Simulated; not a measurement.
# Al8As8H8C3: geometry relaxation (part 3 of 3)

Al8As8H8C3 (slab, 27 atoms in the cell); DFT PBE+D3(BJ), scalar-relativistic, plane waves, PAW, no spin polarisation; cutoff 420 eV, 2×2×1 k-mesh, Gaussian smearing of 0.05 eV. The structure derives from an entry of the Crystallography Open Database. The input holds or restrains some coordinates. It belongs to a series of runs on one base structure; here: 1 propane a cell, inverted, over a top Al site.

**Trajectory as extended XYZ, continued**
```
27
Lattice="8.0104 0.0000 0.0000 -4.0052 6.9372 0.0000 0.0000 0.0000 26.4011" Properties=species:S:1:pos:R:3:forces:R:3 step=4 energy=-44034.90787
As    4.0052    0.0000    8.0000   -0.0004  -0.0206   0.7242
As    2.0026    3.4686    8.0000   -0.0156   0.0113   0.7264
As    0.0000    0.0000    8.0000    0.0034  -0.0067   0.6315
As   -2.0026    3.4686    8.0000    0.0164   0.0127   0.7249
Al   -2.0026    5.7810    8.8176   -0.1122   0.0664  -0.6933
Al    0.0000    2.3124    8.8176   -0.0033  -0.1367  -0.7029
Al    2.0026    5.7810    8.8176    0.1137   0.0703  -0.6975
Al    4.0052    2.3124    8.8176    0.0030  -0.0040  -0.6799
As    2.0311    5.7982   11.4734   -0.0215  -0.0149   0.0067
As    4.0085    2.3108   11.4824   -0.0005   0.0012  -0.0246
As   -2.0227    5.7957   11.4776    0.0213  -0.0140   0.0055
As    0.0021    2.2773   11.4667    0.0005   0.0263   0.0072
Al    0.0056    4.6195   11.8691    0.0012  -0.0012  -0.0398
Al    2.0119    1.1605   12.0856   -0.0011   0.0015   0.0104
Al    4.0080    4.6169   12.0771   -0.0007   0.0007   0.0048
Al    6.0040    1.1605   12.0909    0.0011   0.0005   0.0151
C     0.1668    4.1041   15.3006   -0.0196   0.0510  -0.0623
C    -0.0885    4.8558   16.6032    0.0020  -0.0124   0.0070
C     0.2429    4.0218   17.8402    0.0041  -0.0018  -0.0203
H    -0.0930    4.7351   14.4298    0.0019  -0.0098   0.0245
H     1.2220    3.8184   15.1892    0.0254  -0.0087   0.0088
H    -0.4376    3.1901   15.2260   -0.0162  -0.0269   0.0098
H    -1.1425    5.1700   16.6410   -0.0196   0.0018   0.0043
H     0.5047    5.7824   16.6123    0.0170   0.0185   0.0021
H     0.0493    4.5770   18.7672   -0.0031   0.0121   0.0131
H    -0.3584    3.1023   17.8690   -0.0146  -0.0157  -0.0017
H     1.3004    3.7223   17.8437    0.0176  -0.0010  -0.0039
27
Lattice="8.0104 0.0000 0.0000 -4.0052 6.9372 0.0000 0.0000 0.0000 26.4011" Properties=species:S:1:pos:R:3:forces:R:3 step=8 energy=-44035.04985
As    4.0052    0.0000    8.0000   -0.0111  -0.1383   0.6957
As    2.0026    3.4686    8.0000   -0.1084   0.0749   0.7541
As    0.0000    0.0000    8.0000    0.0076  -0.0136   0.2859
As   -2.0026    3.4686    8.0000    0.1066   0.0873   0.7246
Al   -2.0026    5.7810    8.8176   -0.2715   0.1947  -0.4911
Al    0.0000    2.3124    8.8176   -0.0321  -0.3869  -0.5365
Al    2.0026    5.7810    8.8176    0.2795   0.2353  -0.5179
Al    4.0052    2.3124    8.8176    0.0343  -0.0589  -0.4598
As    2.0376    5.8335   11.4933    0.0215   0.0116   0.1246
As    4.0201    2.2985   11.4643    0.0026  -0.0066   0.0248
As   -2.0205    5.8131   11.5024   -0.0183   0.0104   0.1324
As   -0.0105    2.2514   11.4799    0.0005  -0.0269   0.1178
Al    0.0143    4.6151   11.1482   -0.0053   0.0109  -0.3907
Al    2.0146    1.1753   12.1006   -0.0649  -0.0396  -0.1413
Al    4.0064    4.6159   12.0085    0.0006   0.0815  -0.1130
Al    6.0005    1.1723   12.1907    0.0589  -0.0356  -0.1526
C     0.0421    4.2318   15.2061   -0.0130   0.0289   0.0547
C    -0.1193    4.9165   16.5635    0.0043  -0.0411  -0.0142
C     0.2739    4.0140   17.7342   -0.0035   0.0308  -0.0232
H    -0.2627    4.8900   14.3802    0.0141  -0.0152  -0.0126
H     1.0875    3.9371   15.0306   -0.0096   0.0025  -0.0207
H    -0.5702    3.3198   15.1453    0.0031   0.0012  -0.0118
H    -1.1644    5.2429   16.6877    0.0160  -0.0028  -0.0063
H     0.4901    5.8338   16.5871   -0.0052  -0.0008  -0.0078
H     0.1480    4.5237   18.6995    0.0051  -0.0121  -0.0085
H    -0.3418    3.1028   17.7535    0.0030   0.0017  -0.0016
H     1.3253    3.6995   17.6558   -0.0133   0.0038  -0.0040
27
Lattice="8.0104 0.0000 0.0000 -4.0052 6.9372 0.0000 0.0000 0.0000 26.4011" Properties=species:S:1:pos:R:3:forces:R:3 step=11 energy=-44035.53065
As    4.0052    0.0000    8.0000   -0.0078  -0.3498   0.5794
As    2.0026    3.4686    8.0000   -0.2865   0.1747   0.6257
As    0.0000    0.0000    8.0000    0.0140  -0.0256   0.1031
As   -2.0026    3.4686    8.0000    0.2882   0.1856   0.5974
Al   -2.0026    5.7810    8.8176   -0.5171   0.3185  -0.3173
Al    0.0000    2.3124    8.8176   -0.0272  -0.6490  -0.3287
Al    2.0026    5.7810    8.8176    0.5319   0.3572  -0.3288
Al    4.0052    2.3124    8.8176    0.0306  -0.0384  -0.0261
As    1.9339    5.7560   11.5669    0.0417   0.0353   0.2304
As    4.0116    2.3134   11.4495    0.0105  -0.0143   0.0085
As   -1.9206    5.7469   11.5896   -0.0450   0.0306   0.2318
As   -0.0030    2.3875   11.5396   -0.0062  -0.0579   0.2176
Al    0.0035    4.6329   10.5662   -0.0139   0.0159  -0.4621
Al    1.9757    1.1490   11.8765   -0.0823  -0.0362  -0.3487
Al    4.0081    4.6673   11.8180   -0.0068   0.0969  -0.3100
Al    6.0363    1.1494   11.9433    0.0741  -0.0389  -0.4060
C     0.0317    4.2412   15.1980    0.0029   0.0008   0.0109
C    -0.1218    4.9202   16.5579   -0.0036  -0.0046  -0.0128
C     0.2763    4.0147   17.7234    0.0026   0.0065  -0.0054
H    -0.2720    4.8955   14.3696    0.0051  -0.0068  -0.0073
H     1.0755    3.9442   15.0163   -0.0028   0.0004  -0.0088
H    -0.5807    3.3291   15.1388   -0.0033  -0.0017  -0.0073
H    -1.1655    5.2482   16.6893    0.0083  -0.0042  -0.0054
H     0.4878    5.8375   16.5821   -0.0008   0.0006  -0.0065
H     0.1567    4.5195   18.6919    0.0024  -0.0033  -0.0075
H    -0.3396    3.1036   17.7433    0.0000   0.0015  -0.0040
H     1.3267    3.6986   17.6386   -0.0085   0.0051  -0.0063
27
Lattice="8.0104 0.0000 0.0000 -4.0052 6.9372 0.0000 0.0000 0.0000 26.4011" Properties=species:S:1:pos:R:3:forces:R:3 step=14 energy=-44036.31908
As    4.0052    0.0000    8.0000   -0.0082  -0.4377   0.2003
As    2.0026    3.4686    8.0000   -0.3608   0.2243   0.1869
As    0.0000    0.0000    8.0000    0.0106  -0.0322   0.1937
As   -2.0026    3.4686    8.0000    0.3611   0.2349   0.1886
Al   -2.0026    5.7810    8.8176   -0.4646   0.2532  -0.1773
Al    0.0000    2.3124    8.8176    0.0061  -0.4831  -0.0818
Al    2.0026    5.7810    8.8176    0.4563   0.2401  -0.1414
Al    4.0052    2.3124    8.8176   -0.0025   0.0142   0.4555
As    1.8434    5.6938   11.7062    0.0211   0.0142  -0.0394
As    4.0030    2.3300   11.4363   -0.0020  -0.0040   0.0688
As   -1.8421    5.6956   11.7238   -0.0223   0.0142  -0.0615
As    0.0006    2.4987   11.6692    0.0000  -0.0342  -0.0179
Al   -0.0063    4.6448   10.3091    0.0118  -0.0251   0.1610
Al    1.9163    1.1071   11.3395    0.0734   0.0612  -0.2974
Al    4.0076    4.7517   11.3092   -0.0076  -0.0919  -0.2937
Al    6.0901    1.1106   11.3619   -0.0751   0.0543  -0.3072
C     0.0322    4.2371   15.1915   -0.0107   0.0152  -0.0516
C    -0.1222    4.9206   16.5477    0.0049  -0.0023   0.0040
C     0.2770    4.0158   17.7126   -0.0007   0.0009   0.0069
H    -0.2702    4.8925   14.3622    0.0035  -0.0111   0.0176
H     1.0757    3.9401   15.0091   -0.0003  -0.0071   0.0043
H    -0.5831    3.3269   15.1315    0.0054   0.0018  -0.0002
H    -1.1661    5.2471   16.6781    0.0046   0.0006  -0.0052
H     0.4875    5.8379   16.5692   -0.0068  -0.0051  -0.0051
H     0.1586    4.5214   18.6806    0.0026  -0.0034  -0.0006
H    -0.3393    3.1048   17.7334    0.0063   0.0071  -0.0020
H     1.3272    3.7002   17.6259   -0.0060   0.0012  -0.0024
27
Lattice="8.0104 0.0000 0.0000 -4.0052 6.9372 0.0000 0.0000 0.0000 26.4011" Properties=species:S:1:pos:R:3:forces:R:3 step=17 energy=-44036.70244
As    4.0052    0.0000    8.0000   -0.0013  -0.0639  -0.0507
As    2.0026    3.4686    8.0000   -0.0679   0.0391  -0.0581
As    0.0000    0.0000    8.0000   -0.0011  -0.0082  -0.0446
As   -2.0026    3.4686    8.0000    0.0563   0.0342  -0.0543
Al   -2.0026    5.7810    8.8176   -0.0390   0.0228   0.0531
Al    0.0000    2.3124    8.8176    0.0072  -0.0651   0.0479
Al    2.0026    5.7810    8.8176    0.0568   0.0238   0.0483
Al    4.0052    2.3124    8.8176   -0.0047   0.0135   0.1957
As    1.9760    5.7675   11.5689    0.0631   0.0320   0.0066
As    4.0067    2.3191   11.5545    0.0055  -0.0044  -0.0285
As   -1.9577    5.7600   11.5730   -0.0965   0.0535  -0.0080
As    0.0025    2.3379   11.5620    0.0011  -0.0600   0.0257
Al    0.0093    4.6179   10.6494    0.0120  -0.0048  -0.0060
Al    1.9927    1.1428   10.8023    0.0518   0.0224  -0.0201
Al    4.0122    4.6532   10.8043    0.0046  -0.0617  -0.0189
Al    6.0220    1.1481   10.7938   -0.0491   0.0265  -0.0166
C     0.0022    4.2799   15.1786   -0.0138   0.0139   0.0327
C    -0.1317    4.9253   16.5577    0.0103  -0.0504  -0.0120
C     0.2852    3.9996   17.6997    0.0049  -0.0034   0.0019
H    -0.3183    4.9763   14.3918    0.0254  -0.0393  -0.0752
H     1.0425    3.9864   14.9720   -0.0127   0.0282  -0.0152
H    -0.6152    3.3728   15.0953   -0.0054   0.0239   0.0060
H    -1.1738    5.2470   16.7076   -0.0071   0.0061   0.0082
H     0.4764    5.8423   16.5880    0.0039   0.0160   0.0080
H     0.1800    4.4907   18.6770    0.0039  -0.0095  -0.0064
H    -0.3299    3.0877   17.7168    0.0040   0.0096  -0.0110
H     1.3346    3.6864   17.5946   -0.0126   0.0054  -0.0080
27
Lattice="8.0104 0.0000 0.0000 -4.0052 6.9372 0.0000 0.0000 0.0000 26.4011" Properties=species:S:1:pos:R:3:forces:R:3 step=21 energy=-44036.72335
As    4.0052    0.0000    8.0000    0.0035   0.0253  -0.0642
As    2.0026    3.4686    8.0000    0.0336  -0.0200  -0.0623
As    0.0000    0.0000    8.0000    0.0075  -0.0085  -0.0634
As   -2.0026    3.4686    8.0000   -0.0217  -0.0162  -0.0643
Al   -2.0026    5.7810    8.8176    0.0121  -0.0047   0.0971
Al    0.0000    2.3124    8.8176   -0.0117   0.0227   0.1087
Al    2.0026    5.7810    8.8176   -0.0257  -0.0007   0.1059
Al    4.0052    2.3124    8.8176   -0.0024   0.0042   0.0416
As    2.0040    5.7917   11.5613    0.0104   0.0055  -0.0145
As    3.9971    2.3192   11.5668   -0.0011   0.0012  -0.0173
As   -2.0207    5.7941   11.5592   -0.0138   0.0092  -0.0172
As   -0.0071    2.3073   11.5607    0.0028  -0.0113  -0.0197
Al   -0.0090    4.6310   10.8045    0.0033  -0.0031  -0.0207
Al    2.0000    1.1674   10.7323   -0.0072  -0.0092   0.0117
Al    3.9968    4.6250   10.7330    0.0006   0.0108   0.0128
Al    5.9948    1.1658   10.7396    0.0079  -0.0096   0.0072
C     0.0113    4.2284   14.9581    0.0092  -0.0075  -0.0400
C    -0.1221    4.9204   16.3136    0.0044  -0.0001   0.0095
C     0.2959    4.0270   17.4810    0.0032  -0.0053   0.0079
H    -0.2949    4.8912   14.1351    0.0009  -0.0192   0.0208
H     1.0506    3.9192   14.7636   -0.0420   0.0153   0.0169
H    -0.6156    3.3245   14.9049    0.0230   0.0340   0.0044
H    -1.1638    5.2473   16.4580    0.0006  -0.0045  -0.0149
H     0.4854    5.8391   16.3195    0.0031  -0.0089  -0.0151
H     0.1939    4.5442   18.4453    0.0000  -0.0077  -0.0188
H    -0.3207    3.1168   17.5234    0.0104   0.0091  -0.0070
H     1.3447    3.7104   17.3814   -0.0110  -0.0007  -0.0052
27
Lattice="8.0104 0.0000 0.0000 -4.0052 6.9372 0.0000 0.0000 0.0000 26.4011" Properties=species:S:1:pos:R:3:forces:R:3 step=24 energy=-44036.72763
As    4.0052    0.0000    8.0000    0.0064   0.0232  -0.0682
As    2.0026    3.4686    8.0000    0.0306  -0.0124  -0.0695
As    0.0000    0.0000    8.0000    0.0090  -0.0091  -0.0810
As   -2.0026    3.4686    8.0000   -0.0127  -0.0091  -0.0736
Al   -2.0026    5.7810    8.8176   -0.0038  -0.0076   0.0809
Al    0.0000    2.3124    8.8176   -0.0161   0.0062   0.0904
Al    2.0026    5.7810    8.8176   -0.0170  -0.0015   0.0905
Al    4.0052    2.3124    8.8176   -0.0033   0.0090   0.0429
As    1.9971    5.7873   11.5570    0.0042  -0.0021   0.0015
As    3.9944    2.3166   11.5627   -0.0034   0.0039  -0.0084
As   -2.0216    5.7897   11.5521   -0.0078   0.0035   0.0009
As   -0.0099    2.3008   11.5482    0.0019   0.0093   0.0080
Al   -0.0124    4.6249   10.7856    0.0024  -0.0080  -0.0158
Al    1.9976    1.1618   10.7292    0.0054  -0.0039   0.0033
Al    3.9922    4.6251   10.7339    0.0023  -0.0054   0.0039
Al    5.9911    1.1595   10.7370   -0.0020  -0.0025  -0.0026
C     0.0201    4.2159   14.8037    0.0044  -0.0045  -0.0106
C    -0.1095    4.9258   16.1498    0.0083  -0.0067   0.0089
C     0.3077    4.0453   17.3275   -0.0057   0.0071   0.0122
H    -0.2877    4.8696   13.9744    0.0015  -0.0173   0.0183
H     1.0580    3.9027   14.6105   -0.0312   0.0131   0.0124
H    -0.6086    3.3130   14.7629    0.0176   0.0277   0.0041
H    -1.1505    5.2570   16.2899    0.0029  -0.0026  -0.0073
H     0.5008    5.8427   16.1416    0.0006  -0.0110  -0.0072
H     0.2082    4.5751   18.2855    0.0031  -0.0149  -0.0230
H    -0.3115    3.1374   17.3817    0.0105   0.0136  -0.0069
H     1.3552    3.7241   17.2300   -0.0084   0.0018  -0.0043
```

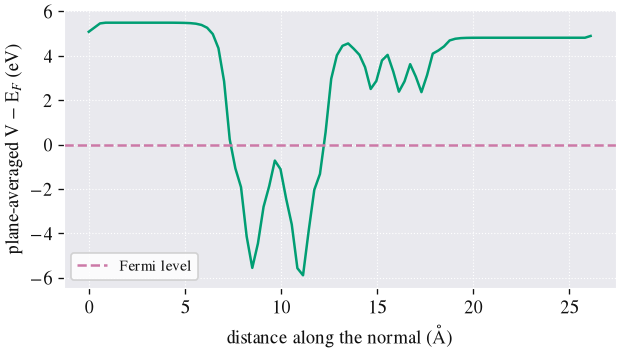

Figure 1. Plane average of the electrostatic potential energy of an electron across the cell, from the Fermi level. The vacuum level lies 4.81 eV above the Fermi level on the upper side and 5.49 eV on the lower.

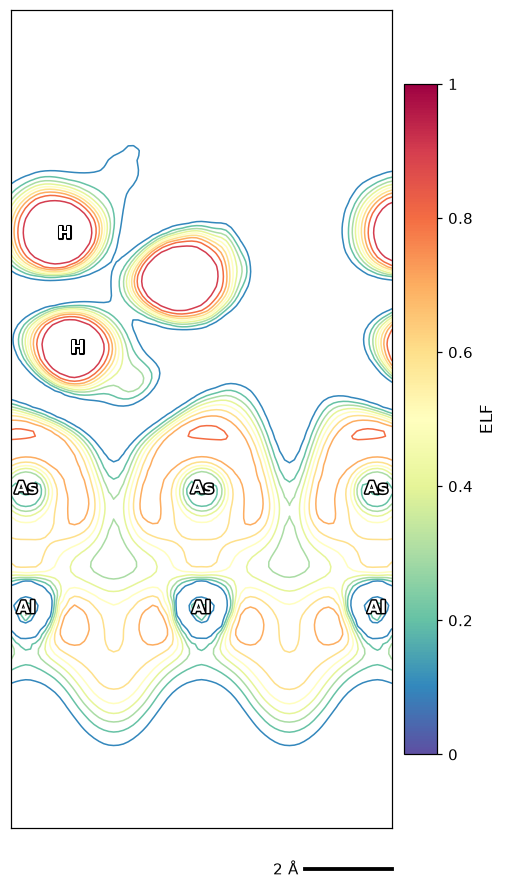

Figure 2. Electron localisation function on the (100) plane of the calculation cell, a cut from vacuum to vacuum. Al–As (2.73 Å): the ELF peaks at about 0.65 between the atoms. The plotted fields are those of the smooth pseudo-waves, so they aren't physical inside the PAW spheres.

**Key numbers**

```tsv
quantity	value
outcome	converged under the restraints of the input
electrons treated	164
free energy	−44036.7276 eV
vacuum level above the Fermi level, top face	4.81 eV
vacuum level above the Fermi level, bottom face	5.49 eV
Fermi energy	−1.869 eV
gap on the k-point mesh	0.60 eV
final volume	1467.10 Å³
work function (upper face)	4.81 eV
largest force (length of the vector) at the end, held atoms and coordinates included	0.092 eV/Å
hardware	4 threads of Intel Xeon (Sapphire Rapids), 16 GiB of memory available, shared host
wall time	3.2 min (CPU time 12 min)
peak memory	3.4 GiB
```

The program warns: the exchange-correlation potential is rough where the density is thin.
